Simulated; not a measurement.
**Single-point calculation, with input and output: Al6Ga5P11**

The run: single-point calculation of Al6Ga5P11 (slab, 22 atoms in the cell). Method and program: DFT PBEsol, scalar-relativistic, plane waves, PAW, no spin polarisation.

The structure derives from a Materials Project entry. It belongs to a series of runs on one base structure; here: k mesh: [2, 2, 1]. Figures and captions count atoms from 1; the log counts them from 0 in places.

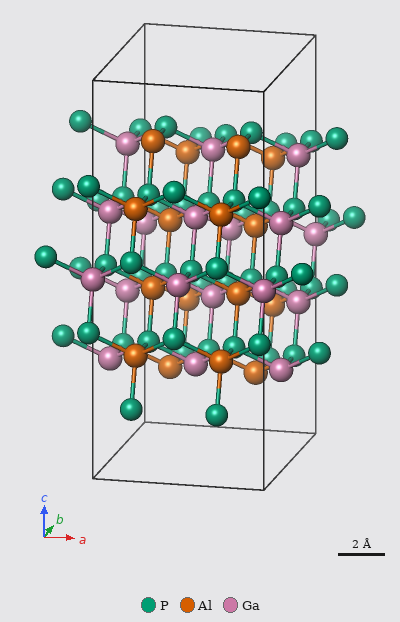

The structure as given in the input (ball-and-stick view of the 2 × 1 repeat of the cell, with the vacuum cut short, seen slightly off an axis; bonded neighbours outside the cell are drawn too). An atom can appear more than once, as a periodic image.

**Input file**
```yaml
crystal:
  lattice:
    - [3.8590823643, 0.0, 0.0]
    - [0.0, 9.4497706304, 0.0]
    - [0.0, 0.0, 26.1345385025]
  atoms:
    - { symbol: P, position: [0.5, 0.9168800115, 0.2869765617] }
    - { symbol: Al, position: [0.5, 0.6667729309, 0.2870313701] }
    - { symbol: Ga, position: [0.0, 0.3335458618, 0.329630577] }
    - { symbol: P, position: [0.0, 0.5834387812, 0.3296853854] }
    - { symbol: P, position: [0.5, 0.2504258733, 0.3721749753] }
    - { symbol: Al, position: [0.5, 0.0003187927, 0.3722297838] }
    - { symbol: Ga, position: [0.0, 0.6670917236, 0.4148289906] }
    - { symbol: P, position: [0.0, 0.9169846429, 0.4148837991] }
    - { symbol: P, position: [0.5, 0.5839717351, 0.4573733889] }
    - { symbol: Al, position: [0.5, 0.3338646544, 0.4574281974] }
    - { symbol: Ga, position: [0.0, 0.0006375853, 0.5000274042] }
    - { symbol: P, position: [0.0, 0.2505305047, 0.5000822127] }
    - { symbol: P, position: [0.5, 0.9175175968, 0.5425718026] }
    - { symbol: Al, position: [0.5, 0.6674105162, 0.5426266111] }
    - { symbol: Ga, position: [0.0, 0.3341834471, 0.5852258179] }
    - { symbol: P, position: [0.0, 0.5840763665, 0.5852806264] }
    - { symbol: P, position: [0.5, 0.2510634586, 0.6277702162] }
    - { symbol: Al, position: [0.5, 0.000956378, 0.6278250247] }
    - { symbol: Ga, position: [0.0, 0.6677293089, 0.6704242315] }
    - { symbol: P, position: [0.0, 0.9176222283, 0.67047904] }
    - { symbol: P, position: [0.5, 0.5846093204, 0.7129686299] }
    - { symbol: Al, position: [0.5, 0.3345022398, 0.7130234383] }
basis:
  ecutwfc: 420
kpoints:
  mp_grid: { grid: [2, 2, 1] }
hamiltonian:
  xc: pbesol
scf:
  occupations: { method: gaussian, width: 0.05 }
output:
  forces: true
  stress: true
  eigenvalues: true
efield:
  axis: 3
  dipole_correction: true
  ramp_width: 0.04
```

Hardware: 2 threads of Intel Xeon (Granite Rapids), 32 GiB of memory available, shared host.

Launched with:
```bash
dft run input.yaml --threads 2 --pin off --max-ram 5120MiB --backend cpu --events-out ev --progress --plain --runs-dir out
```

**Log**
```
Engine: dft, x86_64-unknown-linux-gnu
Pseudopotentials: kind: paw
Pseudopotential: P, paw, valence charge 5, recommended cutoff 420 eV (normal), P.paw
Pseudopotential: Al, paw, valence charge 3, recommended cutoff 420 eV (normal), Al.paw
Pseudopotential: Ga, paw, valence charge 13, recommended cutoff 420 eV (normal), Ga.paw
Functional definition: PBEsol
  exchange = pbesol_x
  correlation = pbesol_c
Crystal: 22 atoms, lattice volume = 953.060 Å³
Basis set: ecut = 420 eV, 18653 PW (Γ), exchange–correlation on 54×128×360 points (8 copies of the dense FFT grid, shifted against one another)
Bands: 91, of which v1, the nominal top of the filled ones, is band 69 counted from 1 (68 counted from 0)
Symmetry: 2 space group operations
Space group: Pm (ITA 6), of the structure as read, at distance tolerance 9.8e-5 Å
k-points: 4
Non-local potential: P, projectors of the file, l = 0: 2, l = 1: 2, l = 2: 2
Non-local potential: Al, projectors of the file, l = 0: 2, l = 1: 2, l = 2: 1
Non-local potential: Ga, projectors of the file, l = 0: 2, l = 1: 2, l = 2: 3, l = 3: 1
PAW form: soft (Blöchl's): semilocal exchange-correlation on the pseudo side does not see the compensation charge
PAW frozen core: P, regenerated for the run's functional, and the local potential with it (the file was generated under x = pbe(κ = 0.804, μ = 0.2195149727645171), c = pbe(β = 0.06672455060314922))
PAW frozen core: Al, regenerated for the run's functional, and the local potential with it (the file was generated under x = pbe(κ = 0.804, μ = 0.2195149727645171), c = pbe(β = 0.06672455060314922))
PAW frozen core: Ga, regenerated for the run's functional, and the local potential with it (the file was generated under x = pbe(κ = 0.804, μ = 0.2195149727645171), c = pbe(β = 0.06672455060314922))
PAW one-centre angular grid: P, 110 points (default); XC on 64 Gauss nodes
PAW one-centre angular grid: Al, 110 points (default); XC on 64 Gauss nodes
PAW one-centre angular grid: Ga, 590 points (default); XC on 64 Gauss nodes
Initial density: superposition of atomic densities (neutral atoms: chi_scale 0, normalization atom), corrected by the library's trained network
Initial wavefunctions: pseudopotential atomic-orbital guess
Functional: x = pbesol(κ = 0.804, μ = 0.12345679012345678), c = pbesol(β = 0.046)
SCF iter   1: F=—  HF=-30002.804075 eV  |F-HF|=—  |Δ(HF+E_count)|=         —  Δρ=4.89e-3  dr2=7.02e-1  ethr=1.77e-3  p=-0.181 e·Å  D=-3.43e-2 V/Å  ΔV_dip=0.90 eV  dr2_dipole=7.07e-2  V_vac-E_F(+/−)=5.30/4.40 eV  ⟨swp⟩=9.0  Hψ=2038  notcnv=0  defer=29
efield: sawtooth ramp at fractional position 0.9800 (placed from the atoms, in the widest stretch of the axis that holds none; the zero of the levels goes with the place), width 0.0400; the density the first Hamiltonian is built on has a dipole p = -0.181 e·Å; the dipole correction subtracts the counter field D = -3.43e-2 V/Å, which shifts the + side's vacuum level by +0.90 eV against the − side's; the planar-averaged density in the ramp window peaks in size at 2.3e-5 e/Å³
preconditioner: auto → LDOS  [insulator: Δε(μ)=0.094 eV  Ē_g=11.210 eV  σ=0.050 eV  W_gap=0.82  n_scr=118 (ndim 8)  ℏωp=14.1 eV  f_vac=0.461  D(μ)=4.71/eV (n_scr^D=16)  ε∞_Penn≈2.6  β→1.0]
SCF iter   2: F=—  HF=-30002.714949 eV  |F-HF|=—  |Δ(HF+E_count)|=   8.91e-2  Δρ=2.10e-3  dr2=1.67e-1  ethr=5.09e-4  p=-0.233 e·Å  D=-4.42e-2 V/Å  ΔV_dip=1.16 eV  dr2_dipole=3.50e-2  V_vac-E_F(+/−)=5.24/4.08 eV  ⟨swp⟩=2.8  Hψ=585  notcnv=0  defer=60
SCF iter   3: F=—  HF=-30002.694447 eV  |F-HF|=—  |Δ(HF+E_count)|=   2.05e-2  Δρ=9.41e-4  dr2=3.38e-2  ethr=1.21e-4  p=-0.221 e·Å  D=-4.19e-2 V/Å  ΔV_dip=1.10 eV  dr2_dipole=1.11e-4  V_vac-E_F(+/−)=5.24/4.15 eV  ⟨swp⟩=2.5  Hψ=487  notcnv=0  defer=60
SCF iter   4: F=—  HF=-30002.691289 eV  |F-HF|=—  |Δ(HF+E_count)|=   3.16e-3  Δρ=5.28e-4  dr2=1.28e-2  ethr=2.45e-5  p=-0.222 e·Å  D=-4.21e-2 V/Å  ΔV_dip=1.10 eV  dr2_dipole=2.50e-3  V_vac-E_F(+/−)=5.22/4.12 eV  ⟨swp⟩=2.0  Hψ=558  notcnv=0  defer=60
SCF iter   5: F=—  HF=-30002.689641 eV  |F-HF|=—  |Δ(HF+E_count)|=   1.65e-3  Δρ=2.73e-4  dr2=3.57e-3  ethr=9.24e-6  p=-0.220 e·Å  D=-4.17e-2 V/Å  ΔV_dip=1.09 eV  dr2_dipole=1.49e-3  V_vac-E_F(+/−)=5.21/4.12 eV  ⟨swp⟩=2.0  Hψ=522  notcnv=0  defer=60
SCF iter   6: F=—  HF=-30002.689254 eV  |F-HF|=—  |Δ(HF+E_count)|=   3.88e-4  Δρ=9.22e-5  dr2=7.05e-4  ethr=2.59e-6  p=-0.217 e·Å  D=-4.12e-2 V/Å  ΔV_dip=1.08 eV  dr2_dipole=3.90e-4  V_vac-E_F(+/−)=5.20/4.12 eV  ⟨swp⟩=2.0  Hψ=398  notcnv=0  defer=60
SCF iter   7: F=—  HF=-30002.689206 eV  |F-HF|=—  |Δ(HF+E_count)|=   4.73e-5  Δρ=4.66e-5  dr2=8.35e-5  ethr=5.11e-7  p=-0.215 e·Å  D=-4.09e-2 V/Å  ΔV_dip=1.07 eV  dr2_dipole=2.29e-5  V_vac-E_F(+/−)=5.19/4.12 eV  ⟨swp⟩=2.2  Hψ=452  notcnv=0  defer=59
SCF iter   8: F=—  HF=-30002.689090 eV  |F-HF|=—  |Δ(HF+E_count)|=   1.17e-4  Δρ=2.03e-5  dr2=1.29e-5  ethr=6.05e-8  p=-0.215 e·Å  D=-4.08e-2 V/Å  ΔV_dip=1.07 eV  dr2_dipole=1.11e-7  V_vac-E_F(+/−)=5.19/4.12 eV  ⟨swp⟩=2.0  Hψ=604  notcnv=0  defer=59
SCF iter   9: F=—  HF=-30002.689090 eV  |F-HF|=—  |Δ(HF+E_count)|=   3.73e-8  Δρ=1.12e-5  dr2=4.81e-6  ethr=9.34e-9  p=-0.215 e·Å  D=-4.08e-2 V/Å  ΔV_dip=1.07 eV  dr2_dipole=3.88e-7  V_vac-E_F(+/−)=5.19/4.12 eV  ⟨swp⟩=2.0  Hψ=567  notcnv=0  defer=59
SCF iter  10: F=—  HF=-30002.689089 eV  |F-HF|=—  |Δ(HF+E_count)|=   1.89e-7  Δρ=5.07e-6  dr2=9.35e-7  ethr=3.48e-9  p=-0.215 e·Å  D=-4.08e-2 V/Å  ΔV_dip=1.07 eV  dr2_dipole=4.30e-9  V_vac-E_F(+/−)=5.19/4.13 eV  ⟨swp⟩=2.0  Hψ=563  notcnv=0  defer=59
SCF iter  11: F=—  HF=-30002.689089 eV  |F-HF|=—  |Δ(HF+E_count)|=   3.74e-8  Δρ=2.93e-6  dr2=2.37e-7  ethr=6.78e-10  p=-0.215 e·Å  D=-4.08e-2 V/Å  ΔV_dip=1.07 eV  dr2_dipole=2.87e-8  V_vac-E_F(+/−)=5.19/4.13 eV  ⟨swp⟩=2.0  Hψ=570  notcnv=0  defer=59
SCF iter  12: F=-30002.689089 eV  HF=-30002.689089 eV  |F-HF|=1.94e-8  |Δ(HF+E_count)|=  5.20e-10  Δρ=1.19e-6  dr2=4.88e-8  ethr=7.25e-11  p=-0.215 e·Å  D=-4.08e-2 V/Å  ΔV_dip=1.07 eV  dr2_dipole=8.75e-11  V_vac-E_F(+/−)=5.19/4.13 eV  ⟨swp⟩=17.0  Hψ=2213  notcnv=0
SCF 1 converged in 12 iterations: F = -30002.689089 eV  dr2 = 4.88e-8
  greatest PAW one-centre occupation: 0.995 electrons in one spin orbital (limit 2), on the Ga atom at site 2 (counted from 0), in its partial waves of l = 2
```

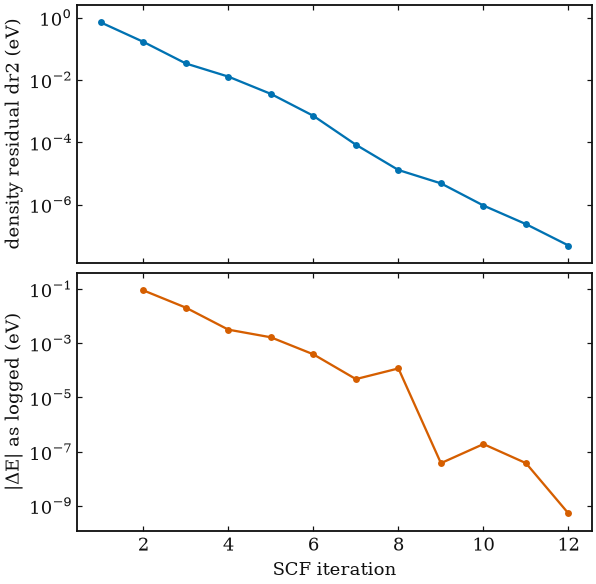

Convergence of the self-consistent field: density residual dr2 and size of the energy change against the SCF iteration. The residual falls at every step.

```
SCF converged after 12 iterations
Free energy (F): -30002.689089 eV
Harris-Foulkes:  -30002.689089 eV  (|F-HF|=1.94e-8)
Internal energy: -30002.678313 eV  (E = F + TS)
E sigma→0 (E₀):  -30002.683701 eV
Entropy (-TS):   -0.010777 eV (-0.490 meV/atom)
Fermi energy:    0.528432 eV
Dipole field:    D = -0.040785 V/Å  (p = -0.214810 e·Å, saw-weighted, corrected)
Work function:   Φ+ = 5.1912 eV   Φ− = 4.1253 eV
Levels:          The Fermi level and band energies are counted from a zero that moves with the ramp; work functions are not
--- Per-component energies (eV) ---
  E_band       = -1101.619861
  E_kinetic    = 1481.874012
  E_local      = -74963.261927  (includes V_loc(G=0)·N_el)
  E_nonlocal   = 2569.090793
  E_hartree    = 36546.350649
  E_xc         = -1241.144206
  E_vxc        = -1121.124025  (∫ρ·V_xc dr)
  E_paw        = -18571.079119  (= ΣΔE_a)
  E_vpaw       = -2160.918722  (= ΣTr[D̂ρ^β])
  E_aug_tail   = -0.000537  (compensation charges beyond the density's cutoff)
  E_efield     = 0.004380  (sawtooth field / dipole correction)
  E_vefield    = 0.012500  (∫n·V_field dr)
  E_ewald      = 24170.550862
  E_core_change = 4.936780  (= ΣΔE_core)
  E_smearing   = -0.010777  (= −TS)
  E_closure    = 0.000000  (closes the sum)
  Σ components = -30002.689089   (vs F -30002.689089, Δ=0.00e0)
--- Forces (eV/Å), atoms counted from 1 ---
  atom   1  P     -0.00000000    -0.38373372    -0.61737716
  atom   2  Al     0.00000000     1.12160168     1.22744443
  atom   3  Ga     0.00000000    -0.01107847     0.61574897
  atom   4  P     -0.00000000    -0.54401539    -1.01997982
  atom   5  P     -0.00000000    -0.28064984    -0.45584424
  atom   6  Al     0.00000000    -0.51297557     0.05243374
  atom   7  Ga     0.00000000     0.35348654     0.45607253
  atom   8  P     -0.00000000     0.14467951    -0.12907679
  atom   9  P     -0.00000000    -0.16260331    -0.39268548
  atom  10  Al     0.00000000     0.09437010     0.29311130
  atom  11  Ga     0.00000000    -0.23555228     0.18428613
  atom  12  P     -0.00000000    -0.11858979    -0.41661080
  atom  13  P     -0.00000000     0.03834927    -0.15916730
  atom  14  Al     0.00000000     0.16446201     0.45182325
  atom  15  Ga     0.00000000     0.47981249     0.22690962
  atom  16  P     -0.00000000    -0.23955086    -0.44814759
  atom  17  P      0.00000000    -0.43702187     0.25007600
  atom  18  Al     0.00000000    -0.64543624     0.47780612
  atom  19  Ga     0.00000000    -0.06072755     0.32599192
  atom  20  P     -0.00000000     0.51705124    -0.14212669
  atom  21  P      0.00000000    -0.34294089     0.26540938
  atom  22  Al    -0.00000000     1.06104873    -1.04607283
  max |Σ_I F_I| component: 2.47e-5 eV/Å
--- Stress (GPa, compression-positive) ---
        1.433649       0.000000       0.000000
        0.000000      -1.219379       0.531244
        0.000000       0.531240      -0.357951
  P = ⅓ Tr σ = -0.0479 GPa (-0.479 kbar)
--- Band table (eV) ---
  k-point 0: bands = ["-14.7537", "-14.7345", "-14.6947", "-14.6570", "-14.6463", "-14.6221", "-14.6005", "-14.5707", "-14.5346", "-14.4957", "-14.2858", "-14.2529", "-14.2128", "-14.1741", "-14.1676", "-14.1513", "-14.1280", "-14.0973", "-14.0673", "-14.0227", "-13.7145", "-13.6880", "-13.6469", "-13.6112", "-13.5598", "-11.9391", "-11.3559", "-10.8333", "-10.7584", "-10.4430", "-10.2541", "-10.0630", "-9.7248", "-9.4217", "-9.2474", "-8.6969", "-5.8813", "-5.6938", "-5.3737", "-5.1723", "-4.8118", "-4.6316", "-4.4867", "-4.0952", "-3.8098", "-2.8995", "-2.7142", "-2.5180", "-2.3718", "-2.1764", "-2.0942", "-1.8916", "-1.8647", "-1.7608", "-1.4341", "-1.3580", "-1.1599", "-1.0701", "-0.9618", "-0.9245", "-0.7265", "-0.6104", "-0.3611", "-0.2467", "-0.2197", "0.2051", "0.2778", "0.4111", "0.5008", "0.7026", "0.8400", "1.0295", "1.7784", "2.2395", "2.5046", "2.8032", "2.9283", "2.9549", "3.2633", "3.2830", "3.3752", "3.5294", "3.7997", "4.0560", "4.1939", "4.3446", "4.3831", "4.4755", "4.6128", "4.7700", "4.8210"]
  k-point 1: bands = ["-14.7536", "-14.7346", "-14.6947", "-14.6572", "-14.6463", "-14.6219", "-14.6005", "-14.5707", "-14.5347", "-14.4957", "-14.2857", "-14.2530", "-14.2128", "-14.1741", "-14.1675", "-14.1514", "-14.1280", "-14.0973", "-14.0673", "-14.0227", "-13.7145", "-13.6879", "-13.6469", "-13.6112", "-13.5598", "-11.7562", "-11.4711", "-11.1615", "-10.7532", "-10.5392", "-10.1638", "-9.8803", "-9.6738", "-9.2957", "-9.1783", "-8.6040", "-6.2352", "-5.7850", "-5.6299", "-5.5435", "-5.1677", "-4.4997", "-4.2144", "-3.4769", "-3.1621", "-2.9166", "-2.7844", "-2.3855", "-2.2445", "-2.1914", "-2.1220", "-1.9683", "-1.9262", "-1.7038", "-1.3706", "-1.2779", "-1.2241", "-1.1764", "-1.0188", "-0.8659", "-0.8122", "-0.7017", "-0.6432", "-0.3576", "-0.1247", "0.1736", "0.2722", "0.4386", "0.5554", "0.8322", "0.8514", "0.9686", "1.9549", "2.1433", "2.3040", "2.4583", "2.7701", "2.9832", "3.1790", "3.2682", "3.4320", "3.6036", "3.6903", "3.9326", "4.2102", "4.3718", "4.5158", "4.5381", "4.5895", "4.6697", "4.7407"]
  k-point 2: bands = ["-14.7542", "-14.7420", "-14.6990", "-14.6411", "-14.6328", "-14.6209", "-14.6099", "-14.5828", "-14.5132", "-14.5090", "-14.2776", "-14.2644", "-14.2125", "-14.1598", "-14.1586", "-14.1527", "-14.1445", "-14.1067", "-14.0429", "-14.0386", "-13.7046", "-13.7003", "-13.6441", "-13.5915", "-13.5756", "-10.5548", "-10.1830", "-10.1321", "-9.7983", "-9.6950", "-9.6109", "-9.3910", "-9.1932", "-9.1211", "-8.3742", "-8.3103", "-6.5929", "-6.2383", "-6.1010", "-5.6797", "-5.6673", "-5.4178", "-5.1933", "-5.0989", "-4.8838", "-4.3818", "-3.6299", "-3.3313", "-3.1249", "-3.0138", "-2.9696", "-2.8761", "-2.5869", "-2.4351", "-2.3864", "-2.3536", "-2.2189", "-2.1347", "-2.0280", "-1.8214", "-1.7552", "-1.7028", "-1.4438", "-1.1399", "-1.0848", "-0.9214", "-0.7665", "0.3076", "0.3346", "0.6710", "0.7474", "0.9965", "1.0046", "1.8199", "2.0938", "2.3516", "2.6985", "2.9488", "3.2670", "3.3913", "3.6087", "3.8133", "3.8832", "4.0151", "4.1453", "4.3607", "4.4006", "4.5688", "4.6503", "4.7946", "5.1141"]
  k-point 3: bands = ["-14.7542", "-14.7420", "-14.6990", "-14.6412", "-14.6328", "-14.6208", "-14.6096", "-14.5829", "-14.5132", "-14.5090", "-14.2776", "-14.2645", "-14.2125", "-14.1599", "-14.1585", "-14.1527", "-14.1445", "-14.1067", "-14.0429", "-14.0386", "-13.7046", "-13.7003", "-13.6440", "-13.5915", "-13.5756", "-10.5302", "-10.1430", "-10.1365", "-9.8244", "-9.7485", "-9.6318", "-9.3803", "-9.2116", "-9.1169", "-8.3743", "-8.3201", "-6.4319", "-6.3549", "-5.9037", "-5.7658", "-5.6867", "-5.3070", "-5.1495", "-5.1342", "-4.8663", "-4.3269", "-3.6480", "-3.4238", "-3.2249", "-3.0989", "-2.9993", "-2.9928", "-2.7443", "-2.7109", "-2.4479", "-2.3373", "-2.2665", "-2.2486", "-1.8940", "-1.7586", "-1.6791", "-1.5402", "-1.4047", "-1.0651", "-0.9986", "-0.8286", "-0.6676", "0.2501", "0.2781", "0.3697", "0.6836", "0.9694", "0.9788", "2.3163", "2.7910", "2.9681", "3.0822", "3.1109", "3.2200", "3.3089", "3.4746", "3.6435", "3.8616", "4.0444", "4.0638", "4.2704", "4.4169", "4.4548", "4.7233", "4.7826", "4.8222"]
```

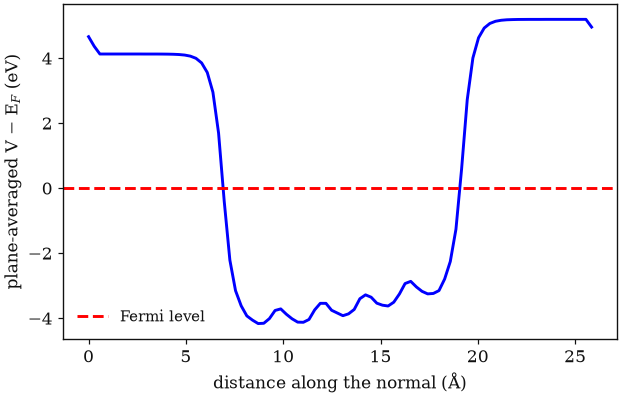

Plane average of the electrostatic potential energy of an electron across the cell, from the Fermi level. The vacuum level lies 5.19 eV above the Fermi level on the upper side and 4.13 eV on the lower.

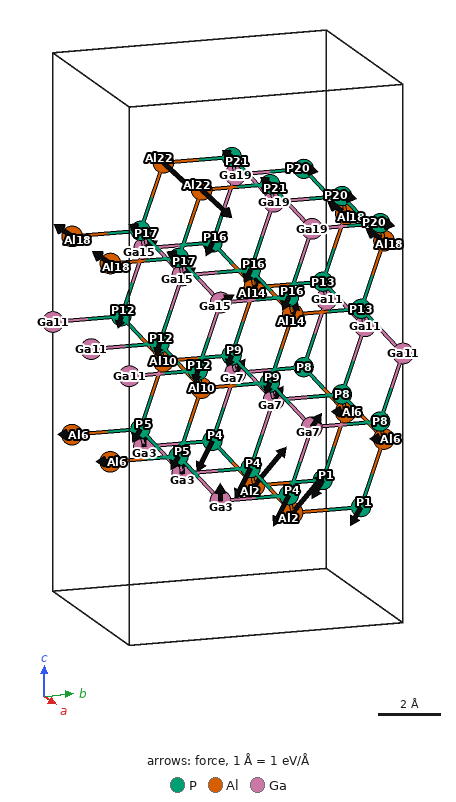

Forces on the atoms as black arrows (ball-and-stick view of the 2 × 1 repeat of the cell, with the vacuum cut short, seen slightly off an axis; atoms are numbered from 1 in the order of the input). The largest act on Al2 (1.66 eV/Å); Al22 (1.49 eV/Å); P4 (1.16 eV/Å); Al18 (0.80 eV/Å), among others. 

**Summary**

```json
{"quantity": "outcome", "value": "converged"}
{"quantity": "electrons treated", "value": "138"}
{"quantity": "free energy", "value": "−30002.6891 eV"}
{"quantity": "work function, top face", "value": "5.19 eV"}
{"quantity": "work function, bottom face", "value": "4.13 eV"}
{"quantity": "Fermi energy", "value": "0.528 eV"}
{"quantity": "gap on the k-point mesh", "value": "none (metallic)"}
{"quantity": "work function (upper face)", "value": "5.19 eV"}
{"quantity": "largest force (length of the vector)", "value": "1.663 eV/Å"}
{"quantity": "wall time", "value": "12 s (CPU time 23 s)"}
{"quantity": "peak memory", "value": "1.6 GiB"}
```

**Remarks**

The k-point mesh is coarse for a cell of this size, so the results may not be converged.
